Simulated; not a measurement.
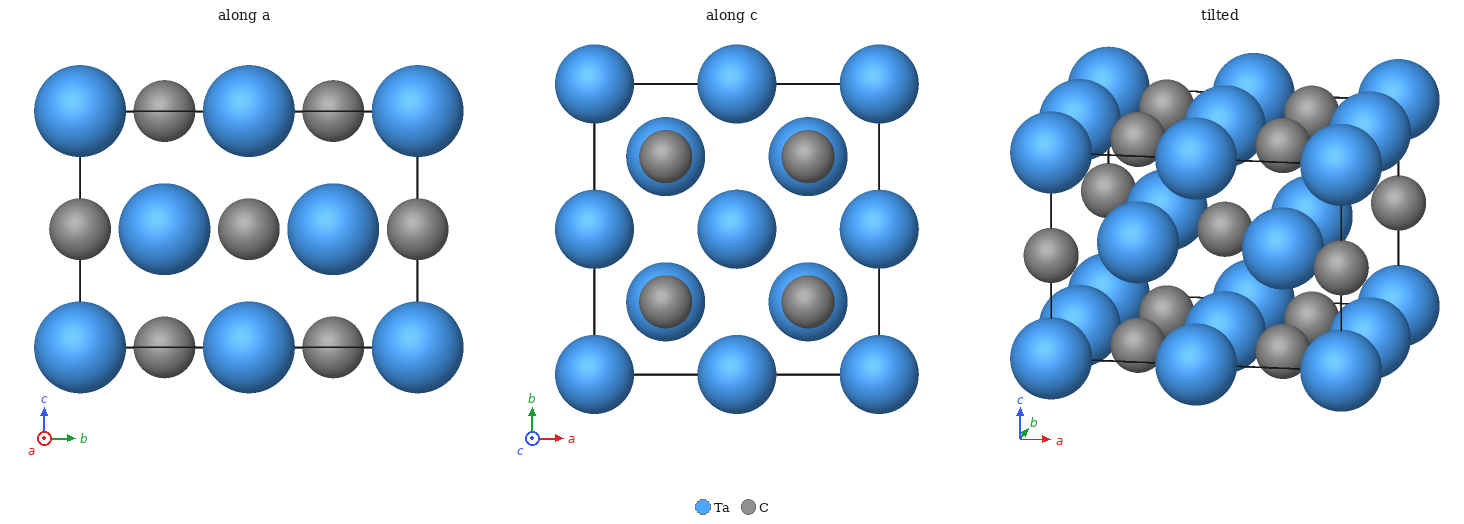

An orthographic spheres-only view of the structure, along the a axis, along the c axis and slightly off an axis. One conventional unit cell is framed, with atoms on its boundary repeated.

The box has a = 6.20 Å, b = 6.32 Å, c = 4.42 Å, α = 90.00°, β = 90.00°, γ = 90.00°.

**Work out the formula from the picture.**

Ta$_{4}$C$_{3}$. The cell holds 8 Ta, 6 C, counting shared atoms by their share.

**What are the crystal system and the lattice centring?**

Base-centred orthorhombic.

**Name the space group.**

Cmmm (No. 65), with Ta on 4f, Ta on 2b, Ta on 2a, C on 4e and C on 2d.

The model was built from a structure listed in the Materials Project. The cell was then strained or its atoms displaced on purpose. It went into a calculation with the program.

The r2SCAN single point behind this (7 atoms in its input) needed 35 s of wall time on 2 threads of virtual AMD Turin (Zen 5), with a peak memory of 0.95 GiB. The host was shared, and the program was a development build.
